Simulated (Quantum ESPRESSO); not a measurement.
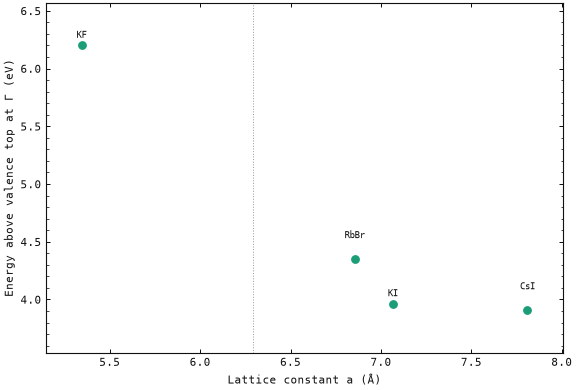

Lowest conduction level at Γ, counted from the valence-band top at Γ, for five rocksalt crystals against the lattice constant, each in its database cell. All by Quantum ESPRESSO with PBE, without spin-orbit coupling, no moments; potentials: SG15 PBE 1.2 (KF, KCl and RbBr); PseudoDojo 0.4.1 SR PBE standard (KI); SSSP 1.3 efficiency PBE (CsI).

| compound | a (Å) | k mesh | Γ (eV) |
| --- | --- | --- | --- |
| KF | 5.344 | 6×6×6 | 6.20 |
| RbBr | 6.854 | 6×6×6 | 4.35 |
| KI | 7.066 | 7×7×7 | 3.96 |
| CsI | 7.810 | 6×6×6 | 3.90 |

KCl (a = 6.293 Å, dotted line) is left out. Estimate its value at Γ.

Answer. A straight line through the other values at Γ gives 5.08 eV. The run gives 5.20 eV at Γ, so the line is within 0.11 eV, though it misses the compounds that it was fitted to by up to 0.34 eV.

Does the value at Γ follow the lattice constant?

Answer. Closely: it falls by about 1.0 eV per Å (correlation −0.96). More than one element changes from compound to compound, so size isn't the only cause. The lowest value is 3.90 eV (CsI) and the highest 6.20 eV (KF).

LDA, GGA and most meta-GGA functionals understate gaps. Spin-orbit coupling is left out, which matters for Cs, I and Br. KCl: this potential file gives levels or pressures that part from those of other sets. The usual form of CsI is CsCl-type. The cells aren't all at rest for this functional, so they lie at different pressures.

Wall time of the runs with 2 atoms in the input: PBE single point (4 runs), 5.5 to 82 s each on 1 to 4 threads or MPI ranks; PBE band structure, 2.7 min on one thread. They ran on various Arm Neoverse and Intel Xeon processors. Each time covers all that its run computed. The hosts were shared, so the times are rough. The version of Quantum ESPRESSO was 7.5.
